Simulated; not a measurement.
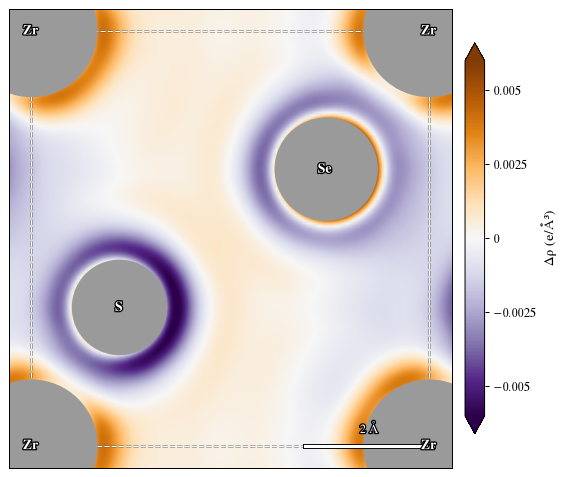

ZrSeS: difference of two self-consistent densities at the same geometry, ρ(LDA) − ρ(PBEsol), on the (110) plane of the conventional cell. Grey discs cover the cores, where the PAW densities can't be compared. Cores are masked to 1.0 Å (Zr), 0.8 Å (Se) and 0.7 Å (S).

Space group P3m1. The cell comes from a database of computed structures, not from a measurement.

Both runs: unnamed code, scalar-relativistic, plane waves and PAW, same cutoff, k-points and PAW files (made with PBE).

**How does the change of level move the electrons?**

Against PBEsol, and outside the masked cores, the largest gain lies at the edge of the masked core of Se, and the largest loss, 0.006 e/Å³, lies 0.9 Å from a sulfur nucleus. Bader charges are Zr +1.96, Se −0.92 and S −1.05 e with PBEsol and Zr +1.92, Se −0.90 and S −1.03 e with LDA. At this volume the pressure is −2 GPa with PBEsol and −4 GPa with LDA. The gap on the mesh is 0.65 eV with PBEsol and 0.61 eV with LDA.

Run times: 60 s (LDA) and 65 s (base cell), on 1 thread of Arm Neoverse N1 (shared host).
